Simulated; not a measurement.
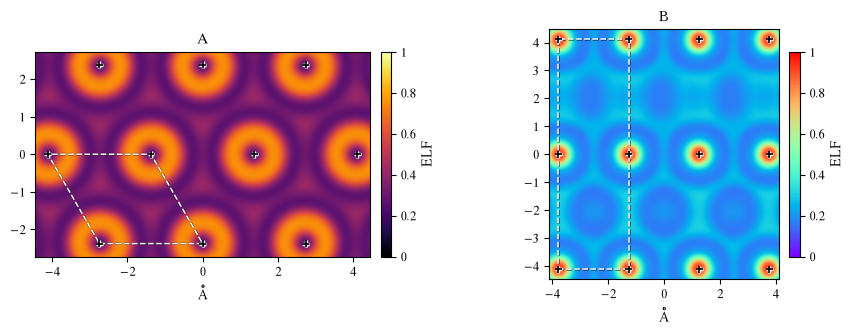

The electron localisation function of 2 systems, each on a plane through atoms (crosses mark nuclei in the plane).

The calculation used DFT PBEsol, scalar-relativistic, plane waves, PAW.

System 1: Mo, the (001) plane of the calculation cell. Space group P6/mmm; a cell that goes back to a database of computed crystals (as listed there, or changed since), not necessarily the ambient phase; computed without spin polarisation.

```
Mo
1.0
     2.74234    0.00000    0.00000
    -1.37117    2.37493    0.00000
     0.00000    0.00000    4.98414
Mo
2
Direct
  0.00000 0.00000 0.25000
  0.00000 0.00000 0.75000
```

System 2: Cu, the (001) plane of the conventional cell. Space group Pm; a structure from a database of computed crystals, not necessarily the ambient phase; changed on purpose from its base cell (atom 2 (Cu) moved by (-0.300, +0.000) A along x and y); not relaxed (largest force 0.5 eV/Å); computed without spin polarisation.

Question: Match each panel to its system.

Answer: Panel A is system 1, Mo: the plane holds Mo. Mo–Mo (2.74 Å): the ELF is about 0.30 at the midpoint. Panel B is system 2, Cu: the plane holds Cu. Cu–Cu (2.52 Å): the ELF is about 0.20 at the midpoint; no shared electron pair shows on this line.

Timing: of two timed runs behind this (PBEsol single point; inputs of 2 to 4 atoms), the shorter took 0.69 s of wall time and the longer 2 min, on 2 threads of AMD EPYC 9R45 (Zen 5) or Intel Xeon Platinum 8259CL (Skylake/Cascade Lake). The hosts were shared with other jobs. The program was a development build.
